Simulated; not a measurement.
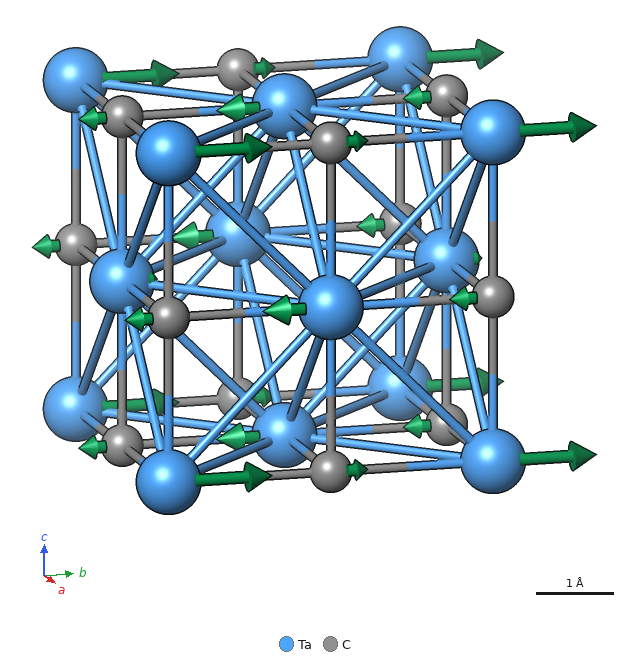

Lattice vibrations of a crystal of Ta₄C₃, space group Pm-3m (No. 221), at the zone centre. The optical levels lie at 111 (×3), 170 (×3), 173 (×3), 569 (×3), 607 (×3), 633 (×3) cm⁻¹. One mode is drawn. The green arrows are the displacements of the atoms (eigenvector over the root of the mass), of arbitrary overall length and sign. A ball-and-stick model of the cell of the calculation, seen slightly off an axis.

All numbers below come from DFT PBEsol, scalar-relativistic, plane waves, PAW. (plane-wave cutoff 420 eV; k-point mesh 10 × 10 × 10; occupations gaussian; smearing width 0.15 eV; no spin polarisation)

### Which of these frequencies is the drawn mode's?

The level at 173 cm⁻¹. This is the T₁u mode (triply degenerate; one member of the set is drawn), optical level 3 of 6, counted from below, infrared-active by symmetry. All motion is along b; the kinetic energy is shared as Ta 99 %, C 1 %. In this calculation the crystal has no gap, so free carriers would screen its infrared response.

The PBEsol phonon run behind this took 51 s of wall time on 2 threads of virtual AMD Turin (Zen 5), with a peak memory of 0.96 GiB. Launch command: `dft run input.yaml --threads 2 --pin off --max-ram 5120MiB --backend cpu --events-out ev --progress --plain --runs-dir out`. The host was shared, so the time is rough. The program was a development build.
